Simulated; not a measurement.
System: NaCl, space group Fm-3m (No. 225).

Structure:
```xyz
2
Lattice="0.0000 2.7941 2.7941 2.7941 0.0000 2.7941 2.7941 2.7941 0.0000" Properties=species:S:1:pos:R:3 pbc="T T T"
Cl    2.7941    2.7941    2.7941
Na    0.0000    0.0000    0.0000
```

How it was computed, with an electronic-structure code: plane-wave DFT, no spin polarisation; elastic constants in Voigt order on the axes of the given cell. Level: LDA.

k mesh 6×6×6; occupations fixed; potentials built-in PAW; wave cutoff 420 eV; density cutoff 1680 eV; program settings xc grid level 1.

What does the calculation give for the sound velocities against the direction of travel in the xy and xz planes, from the elastic constants and the density?

Along x the longitudinal wave runs at 4.68 km/s and the transverse ones at 2.38 and 2.38 km/s, the same along y and z; along x + y they run at 4.35, 2.95 and 2.38 km/s (density 2.22 g/cm³). Over all directions E runs from 32 to 45 GPa, a ratio of 1.42. E is 45 GPa along x, y and z alike, and 32 GPa along the body diagonal x + y + z. The Hill averages are K = 23 GPa and G = 15 GPa; K/G = 1.54.

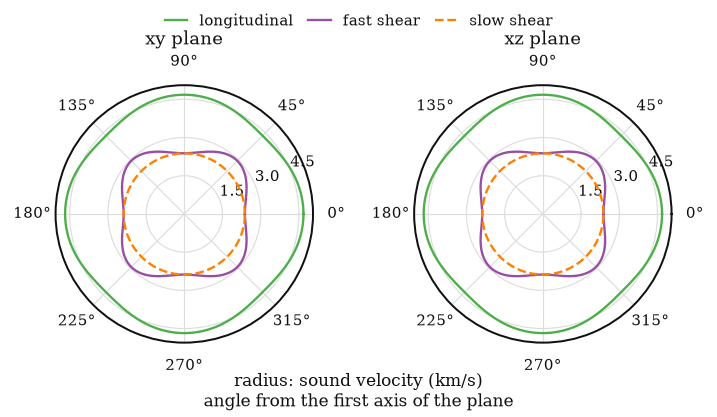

Cost: the LDA elastic-constant run behind this (2 atoms in its input) took 2 s of wall time on 2 threads of Intel Xeon Platinum 8488C (Sapphire Rapids), with a peak memory of 0.36 GiB. The host was shared, so the time is rough. The program was a development build.
